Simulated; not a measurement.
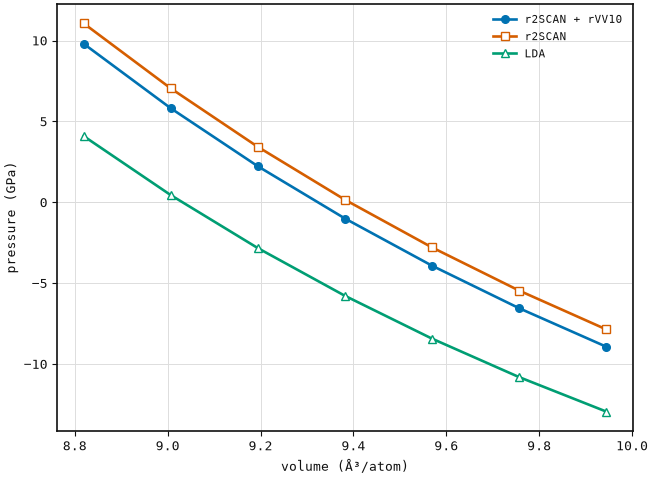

Caption: Pressure against volume, with one curve for each functional, for MgO₂ (space group Pa-3).

Settings that differ: r2SCAN + rVV10: density cutoff 2500 eV, wave cutoff 500 eV; r2SCAN: density cutoff 2000 eV, wave cutoff 500 eV; LDA: density cutoff 1680 eV, wave cutoff 420 eV.

The fitted equilibrium volumes, smallest first, are LDA 9.030, r2SCAN + rVV10 9.322, r2SCAN 9.391 Å³/atom. The fitted bulk moduli, smallest first, are r2SCAN 154.6, r2SCAN + rVV10 157.7, LDA 163.8 GPa. For r2SCAN + rVV10, the pressure falls from 9.81 GPa at volume 8.8189 Å³/atom to −8.93 GPa at 9.9447 Å³/atom, and changes sign near 9.32 Å³/atom. For r2SCAN, the pressure falls from 11.07 GPa at volume 8.8189 Å³/atom to −7.86 GPa at 9.9447 Å³/atom, and changes sign near 9.39 Å³/atom. For LDA, the pressure falls from 4.10 GPa at volume 8.8189 Å³/atom to −12.94 GPa at 9.9447 Å³/atom, and changes sign near 9.03 Å³/atom.

How it was computed, with an electronic-structure code: plane-wave DFT, no spin polarisation; energies at scaled volumes of the given cell, shape and fractions fixed, counted from the fit's minimum, third-order Birch-Murnaghan fit. All runs: no spin polarisation.

k mesh 6×6×6; occupations Fermi–Dirac; smearing width 0.05 eV; potentials built-in PAW.

Caveats: the atomic fractions, and in a volume scan the shape, are frozen while scaling, which makes layered, chain and framework solids too stiff.

Run times: 24 timed runs behind this (inputs of 12 atoms) took 2.3 to 55 s of wall time each (median 3.4 s), on 2 threads of AMD EPYC 9R45 (Zen 5) or Intel Xeon Platinum 8488C (Sapphire Rapids). Among them: LDA single point (7 runs), 2.3 to 3.5 s each; r2SCAN equation of state, 20 s. The times give a sense of scale, and aren't a controlled comparison. The hosts were shared with other jobs. The program was a development build.
